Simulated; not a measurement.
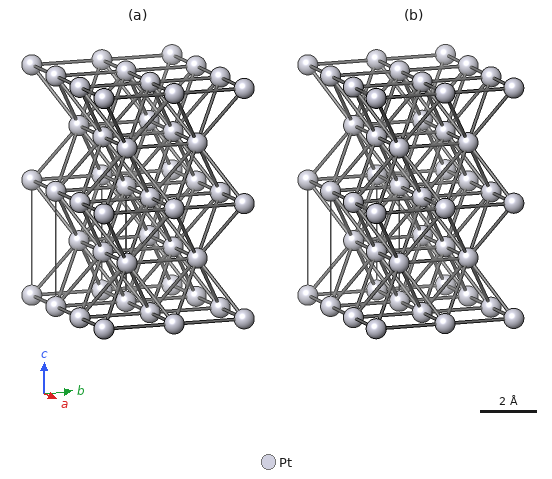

The structure of crystalline Pt (set up in I4/mmm) before (left) and after (right) a relaxation, at one scale.

A ball-and-stick model of the reduced cell, repeated 3 × 2 × 2 with one cell outlined, seen slightly off an axis. Lengths and directions refer to the drawn axes.

Case: film's bulk on the substrate's plane, third vector and atoms relaxed.

Method: DFT r2SCAN, scalar-relativistic, plane waves, PAW.

The input:
```yaml
crystal:
  lattice:
    - [4.1772297069, 0.0, 0.0]
    - [0.0, 4.1772297069, 0.0]
    - [-2.0886148535, 0.0, 1.8367440195]
  atoms:
    - { symbol: Pt, position: [0.0, 0.0, 0.0] }
    - { symbol: Pt, position: [0.5, 0.5, 0.0] }
basis:
  ecutwfc: 500
kpoints:
  mp_grid: { grid: [8, 8, 19] }
hamiltonian:
  xc: r2scan
scf:
  occupations: { method: gaussian, width: 0.1 }
output:
  forces: true
  stress: true
  eigenvalues: true
relax:
  adjacent_minimum: "off"
  f_tol: 0.01
  max_steps: 50
  cell: { fix: [a, b, gamma], stress_tol: 0.1 }
```

Command:
```bash
dft run input.yaml --threads 8 --pin off --max-ram 20480MiB --backend cpu --events-out ev --progress --plain --runs-dir out
```

**Summarise the run.**

No atom moves by more than 0.005 Å relative to the cell. The drawn cell changes as follows: a 2.781 → 2.749 Å (−1.1 %), b 2.781 → 2.748 Å (−1.2 %), c unchanged at 4.177 Å, γ 97.3° → 98.9°; the volume changes by −2.7 %. Among the contacts that change: Pt1–Pt1 2.781 → 2.749 Å. The space group, which depends on the tolerance, stays I4/mmm (No. 139). The energy falls by 10.4 meV per atom in 3 accepted moves (4 points after the start). All forces vanish by symmetry, so only the cell relaxes. Pressure: −10.06 GPa at the start and −3.40 GPa at the end. At 1 point the geometry stayed and the basis and grid were re-selected for the new cell (energy shift of 0.2 meV per atom at most each time).

Cost: the r2SCAN cell relaxation behind this (2 atoms in its input) took 22 s of wall time on 8 threads of Intel Xeon at 2.7 GHz, with a peak memory of 0.76 GiB. The host was shared, and the program was a development build.
